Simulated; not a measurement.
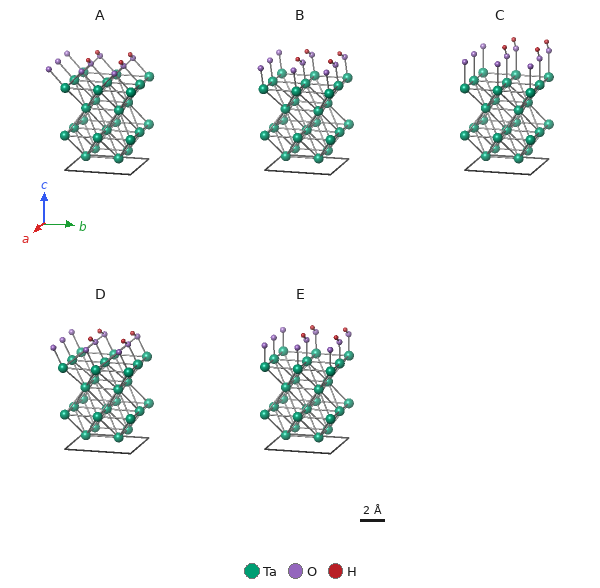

5 geometries from one constrained relaxation of a slab of composition Ta4HO (cut from the Fm-3m phase), in shuffled order. The picture is a ball-and-stick view of the 2 × 2 repeat of the cell, outlined in the plane, without the vacuum, seen slightly off an axis.

Case: OH put at a top Ta site. The slab is the (1 0 0) face of Ta with OH on it. 2 atoms are held fixed.

The calculation used an electronic-structure code, DFT PBEsol, scalar-relativistic, plane waves, PAW. (plane-wave cutoff 420 eV; k-point mesh 10 × 10 × 1; occupations gaussian; smearing width 0.1 eV; no spin polarisation; dipole correction; atoms relaxed in a fixed cell; force threshold 0.03 eV/Å; at most 70 steps)

> Order the frames from highest to lowest energy.

C, E, B, D, A. They are steps 0, 7, 16, 22, 36, at +2.248 eV per cell of the calculation, +0.463 eV per cell of the calculation, +0.431 eV per cell of the calculation, +0.377 eV per cell of the calculation relative to the last. The largest move is that of the H atom, 1.84 Å at 51° to the normal (−c side). By element the largest moves are H 1.84 Å, O 1.68 Å, Ta 0.16 Å. The lattice vectors keep their values. Near-neighbour distances that change, for instance: O–Ta 3.780 → 2.157 Å, O–Ta 2.360 → 2.156 Å, Ta–Ta 3.040 → 2.977 Å, Ta–Ta 2.894 → 2.947 Å. New near contacts form, among them: O–Ta (3.78 → 2.16 Å). Bond angles that change, for instance: Ta–O–H 155.6° → 112.5°. Over 30 accepted moves (36 points after the start) the energy falls by 2.248 eV per cell of the calculation. Largest force component left free by the constraints: 4.6 eV/Å at the start, 0.01 eV/Å at the end. The line search rejected the trial steps at points 2, 10, 13, 25, 27, 35 of the run, counted from 0. The forces were under the threshold at step 15 (counted from 0), but the run went on from there. Cost: 16 min on 2 threads of Arm Neoverse V1 (shared host), peak memory 0.63 GiB.

Limits of the set-up: the cell has an odd number of electrons but was run without spin polarisation; the periodic images lie only 3.0 Å apart, so the values are limited by the cell's size.
